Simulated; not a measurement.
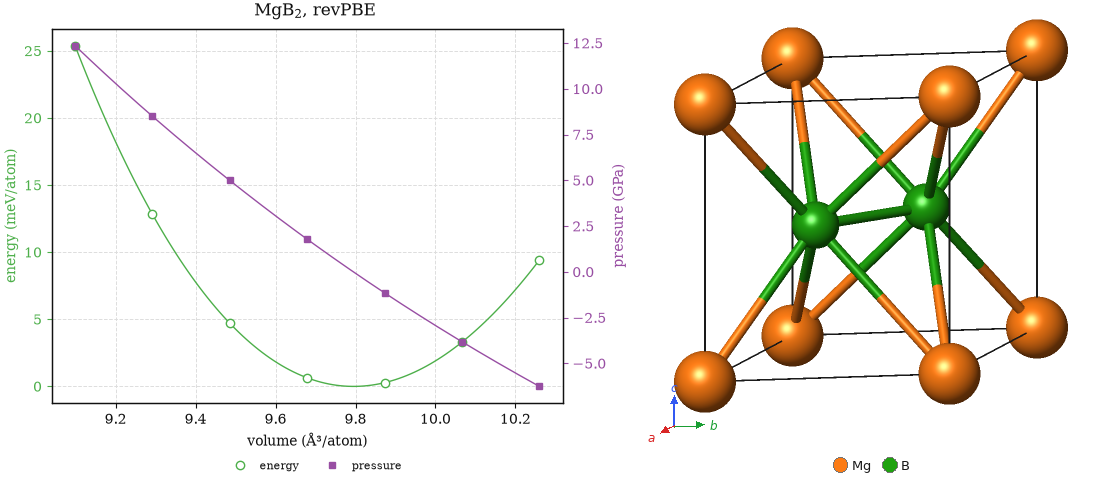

Plotted: energy and pressure against volume for MgB₂, space group P6/mmm (No. 191). The conventional cell is drawn beside the plot.

Cell as given: a = 3.085 Å, b = 3.085 Å, c = 3.523 Å, α = 90.00°, β = 90.00°, γ = 120.00°; 3 atoms.

Computed with an electronic-structure code: plane-wave DFT, no spin polarisation; energies at scaled volumes of the given cell, shape and fractions fixed, counted from the fit's minimum, third-order Birch-Murnaghan fit. Level: revPBE.

```json
{"setting": "k mesh", "value": "10×10×8"}
{"setting": "occupations", "value": "Fermi–Dirac"}
{"setting": "smearing width", "value": "0.05 eV"}
{"setting": "potentials", "value": "built-in PAW"}
{"setting": "wave cutoff", "value": "420 eV"}
{"setting": "density cutoff", "value": "1680 eV"}
```

What equilibrium volume and bulk modulus follow from the curve?

A third-order Birch–Murnaghan fit gives V0 = 9.79 Å³/atom, B0 = 147 GPa and B′ = 3.6.

How does the pressure vary with volume?

It falls from 12.36 GPa at volume 9.10 Å³/atom to −6.26 GPa at 10.26 Å³/atom, and changes sign near 9.80 Å³/atom.

Note: the functional was run on potentials made for another functional; the atomic fractions, and in a volume scan the shape, are frozen while scaling, which makes layered, chain and framework solids too stiff.

Timing: the revPBE equation of state behind this (3 atoms in its input) needed 3.6 s of wall time on 2 threads of Intel Xeon Platinum 8581C (Emerald Rapids). The host was shared with other jobs. The program was a development build.
